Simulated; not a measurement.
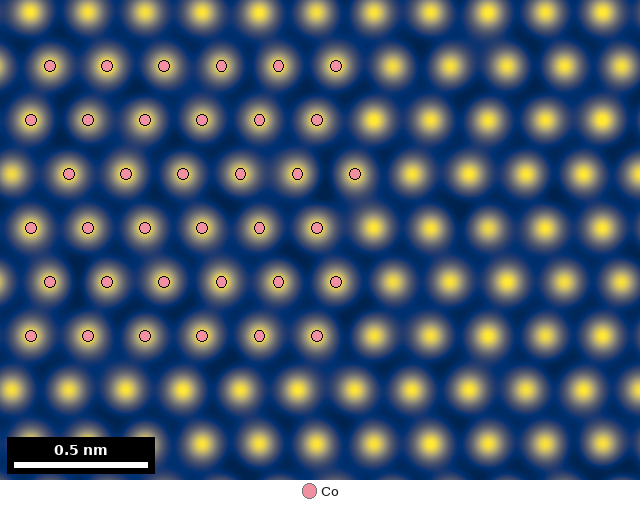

HAADF-like image of Co (P6_3/mmc, No. 194) along [100]. Simulation: incoherent imaging, intensity Z^1.7 per atom, probe width 1.03 Å, thin sample. The speckle of an amorphous layer was added. Structure used: coordinates from a relaxation with the program, DFT r2SCAN, scalar-relativistic, plane waves, PAW.

Coloured dots in one corner mark the columns of the model.

What can be read from this image?

The columns repeat on a rectangular net of 2.14 × 8.08 Å (plane group p2mg). All columns are alike (Co). The shortest distance between visible columns is 2.14 Å in projection. Along the beam the structure repeats every 2.47 Å (by the cell; the image doesn't show it).

Timing: the r2SCAN cell relaxation behind this (4 atoms in its input) needed 6.3 min of wall time on one thread (processor not recorded). The program was a development build.
